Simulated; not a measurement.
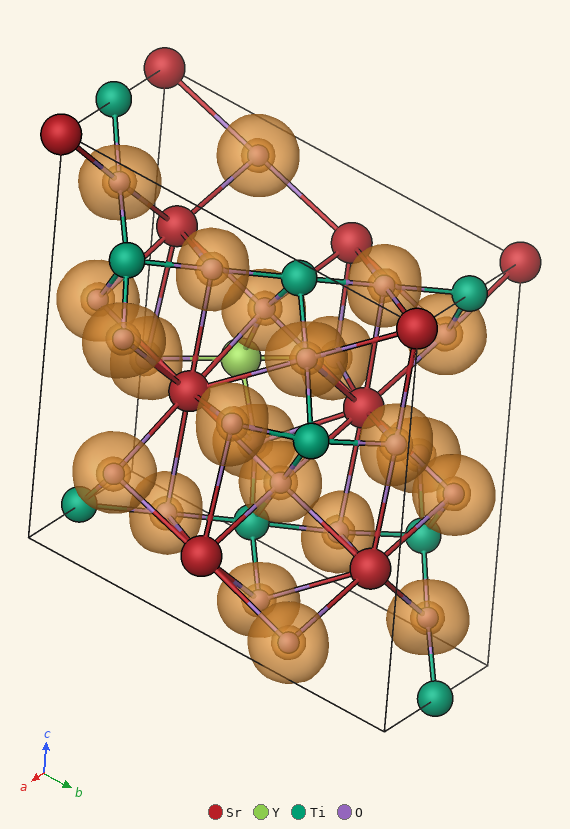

Figure 1: Sr₇YTi₆O₂₁ (cell with a defect). Isosurface of the electron localisation function at 0.7 (orange), seen slightly off an axis. Only the valence region is drawn (cores and ρ < 0.01 e/Å³ removed). Sticks mark near contacts.

The program warned that a starting moment wasn't kept; spin-polarised, but the moments vanished.

All numbers below come from an electronic-structure code, DFT PBEsol, scalar-relativistic, plane waves, PAW.

Core electrons are frozen (PAW), and the valence fields are smoothed inside the atomic spheres.

```yaml
crystal:
  lattice:
    - [-3.89114, 3.89114, -3.89114]
    - [7.78228, 3.89114, 0.00000]
    - [0.00000, -7.78228, -3.89114]
  atoms:
    - { symbol: Sr, position: [0.85590, 0.43088, 0.13753] }
    - { symbol: Sr, position: [0.14694, 0.57675, 0.86477] }
    - { symbol: Sr, position: [0.57143, 0.28571, 0.42857] }
    - { symbol: Sr, position: [0.43212, 0.72192, 0.57373] }
    - { symbol: Sr, position: [0.71074, 0.84951, 0.28341] }
    - { symbol: Sr, position: [0.99592, 0.99468, 0.99237] }
    - { symbol: Sr, position: [0.28696, 0.14055, 0.71961] }
    - { symbol: Y, position: [0.07143, 0.28571, 0.42857] }
    - { symbol: Ti, position: [0.36030, 0.42714, 0.13860] }
    - { symbol: Ti, position: [0.78256, 0.14429, 0.71855] }
    - { symbol: Ti, position: [0.65028, 0.57569, 0.85997] }
    - { symbol: Ti, position: [0.92398, 0.71711, 0.57000] }
    - { symbol: Ti, position: [0.21888, 0.85431, 0.28715] }
    - { symbol: Ti, position: [0.49258, 0.99574, 0.99717] }
    - { symbol: O, position: [0.24377, 0.38905, 0.29605] }
    - { symbol: O, position: [0.51563, 0.50626, 0.00898] }
    - { symbol: O, position: [0.89909, 0.18238, 0.56109] }
    - { symbol: O, position: [0.77795, 0.64799, 0.71634] }
    - { symbol: O, position: [0.07143, 0.78571, 0.42857] }
    - { symbol: O, position: [0.36491, 0.92344, 0.14080] }
    - { symbol: O, position: [0.62723, 0.06517, 0.84816] }
    - { symbol: O, position: [0.37629, 0.41824, 0.66443] }
    - { symbol: O, position: [0.65268, 0.57348, 0.35407] }
    - { symbol: O, position: [0.07143, 0.28571, 0.92857] }
    - { symbol: O, position: [0.93522, 0.70531, 0.06871] }
    - { symbol: O, position: [0.20764, 0.86612, 0.78843] }
    - { symbol: O, position: [0.49018, 0.99794, 0.50307] }
    - { symbol: O, position: [0.76657, 0.15319, 0.19272] }
    - { symbol: O, position: [0.14043, 0.04986, 0.32524] }
    - { symbol: O, position: [0.41567, 0.21121, 0.06630] }
    - { symbol: O, position: [0.84778, 0.92586, 0.64912] }
    - { symbol: O, position: [0.72718, 0.36022, 0.79084] }
    - { symbol: O, position: [0.00242, 0.52157, 0.53191] }
    - { symbol: O, position: [0.29508, 0.64557, 0.20802] }
    - { symbol: O, position: [0.57143, 0.78571, 0.92857] }
```

### Describe the localisation domains.

The ELF exceeds this value in 21 regions wrapped around O (the valence shell of each), counted in one cell of 35 atoms. Any copies at cell faces, edges or corners count once.

Values along the shortest contacts:
Ti–O (1.84 Å): the ELF peaks at about 0.85 in the valence shell of O, 0.6 Å from its nucleus, and is about 0.25 at the midpoint; no localised pair shows between them. Y–O (2.11 Å): the ELF peaks at about 0.85 in the valence shell of O, 0.6 Å from its nucleus, and drops to about 0.15 between the two atoms (no localised pair shows between them).

The PBEsol relaxation behind this (35 atoms in its input) took 3.4 min of wall time on 8 threads of Arm Neoverse V1, with a peak memory of 2.7 GiB. The command was `dft run input.yaml --threads 8 --pin off --max-ram 16384MiB --backend cpu --events-out ev --progress --plain --runs-dir out`. The host was shared, and the program was a development build.
